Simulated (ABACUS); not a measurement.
## TlCl: 7 runs along one coordinate

System: TlCl (2 atoms in the cell).
Method: Kohn-Sham DFT of a periodic cell, PBE, PseudoDojo NC SR 0.4.1 PBE standard, no spin polarisation (ABACUS 3.10.1).

The 7 runs differ only in the geometry, by an even scaling of the cell at fixed fractional positions. The structure derives from an entry of the Crystallography Open Database.

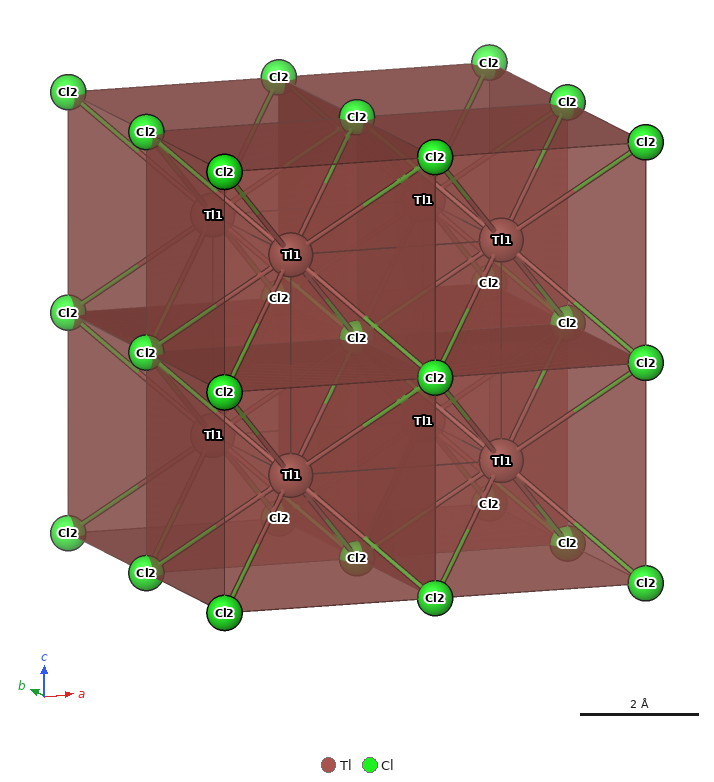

Figure 1. The structure of run 4 (polyhedral view of the cell of the calculation, seen slightly off an axis; polyhedra are completed across the faces of the cell; atoms are numbered from 1 in the order of the input).

## Input file of run 4
```
INPUT_PARAMETERS
suffix              TlCl
calculation         scf
basis_type          lcao
pseudo_dir          ./
orbital_dir         ./
symmetry            1
dft_functional      pbe
ecutwfc             100
pseudo_rcut         10
nspin               1
nbands              14
ks_solver           genelpa
smearing_method     fd
smearing_sigma      0.00367493
scf_thr             1e-07
scf_nmax            100
mixing_type         broyden
mixing_beta         0.7
cal_force           1
cal_stress          1
out_mul             1
```

## File STRU of run 4
```
ATOMIC_SPECIES
Tl 204.3800 Tl.upf
Cl 35.4500 Cl.upf

NUMERICAL_ORBITAL
Tl_confined-atom_8au_2s2p2d.orb
Cl_confined-atom_7au_2s2p1d.orb

LATTICE_CONSTANT
1.8897261246

LATTICE_VECTORS
3.8340000000 0.0000000000 0.0000000000
0.0000000000 3.8340000000 0.0000000000
0.0000000000 0.0000000000 3.8340000000

ATOMIC_POSITIONS
Direct

Tl
0.0
1
0.0000000000 0.0000000000 0.0000000000 1 1 1

Cl
0.0
1
0.5000000000 0.5000000000 0.5000000000 1 1 1
```

## File KPT of run 4
```
K_POINTS
0
Gamma
7 7 7 0 0 0
```

Command:
```bash
OMP_NUM_THREADS=1 mpirun -np 4 abacus > log
```

Run 6 differs from it as follows:
```diff
-3.8340000000 0.0000000000 0.0000000000
-0.0000000000 3.8340000000 0.0000000000
-0.0000000000 0.0000000000 3.8340000000
+3.8844531542 0.0000000000 0.0000000000
+0.0000000000 3.8844531542 0.0000000000
+0.0000000000 0.0000000000 3.8844531542
```

## Results, with one run withheld

| run | volume per atom (Å³) | free energy per atom, from the lowest run given (meV) | pressure (GPa) | gap on the mesh (eV) |
| --- | --- | --- | --- | --- |
| 1 | 26.488 | 41.84 | 4.18 | 2.49 |
| 2 | 27.052 | 28.71 | 3.32 | 2.51 |
| 3 | 27.615 | 18.40 | 2.55 | 2.54 |
| 4 | 28.179 | 10.65 | 1.87 | 2.57 |
| 5 | 28.743 | 5.13 | 1.27 | 2.59 |
| 6 | 29.306 | ? | ? | ? |
| 7 | 29.870 | 0.00 | 0.23 | 2.63 |

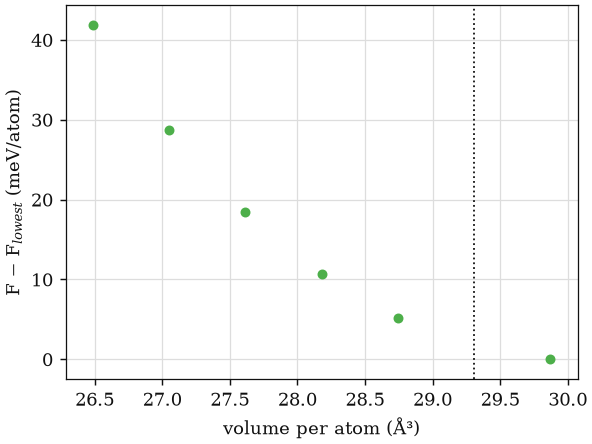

Figure 2. Free energy per atom of the runs given; the dotted line marks run 6.

Fit the runs given and predict run 6.

A cubic polynomial in V^(−2/3) (the Birch–Murnaghan form), fitted to the 6 runs given, misses them by at most 0.01 meV per atom. With x = V^(−2/3) − 0.10857 Å⁻², it reads F = 13.462 + 5152.5 x + 4.9594e+05 x² + 1.9623e+06 x³ (meV per atom). At run 6 it gives 1.66 meV per atom, and the run itself gives 1.64. The slope of the fit gives a pressure −dF/dV of 0.72 GPa there, and the run prints 0.72 GPa. The fit has no minimum inside this range. The gap on the mesh goes, without turning, from 2.49 eV in run 1 to 2.63 eV in run 7; run 6 has 2.61 eV. These are gaps of this functional on this mesh, which can miss the band edges; they aren't the measured gap.

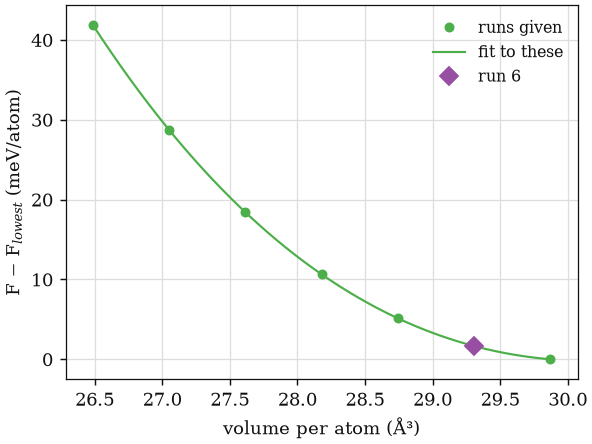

Figure 3. The fit and the withheld run.

## Some lines of the output (run 6)
```
[...]
                             Volume (A^3) = 58.6124
 E_Fermi        0.4333859943         5.8965189560
 E_Fermi        0.4503082990         6.1267587231
 E_Fermi        0.4347918602         5.9156467429
 E_Fermi        0.4355746892         5.9262976778
 E_Fermi        0.4346138675         5.9132250272
 E_Fermi        0.4347481193         5.9150516177
 E_Fermi        0.4347346071         5.9148677738
 E_KS(sigma->0) -154.5516425697      -2102.7829742077
 E_Fermi        0.4347388287         5.9149252115
 final etot is -2102.7829742 eV
 EFERMI = 5.9149252115 eV
 TOTAL-PRESSURE: 7.181924 KBAR
 !FINAL_ETOT_IS -2102.7829742076842194 eV
```

Notes: Points of doubt noted for this run: home made orbitals. Spin–orbit coupling is left out, which matters for Tl.

Wall time of the runs with 2 atoms in the input: PBE equation of state (6 runs), 2.4 to 2.6 s each; PBE single point, 2.5 s. They ran on 4 MPI ranks of Intel Xeon at 2.6 GHz (Ice Lake). The times give a sense of scale, and aren't a controlled comparison. The hosts were shared with other jobs.
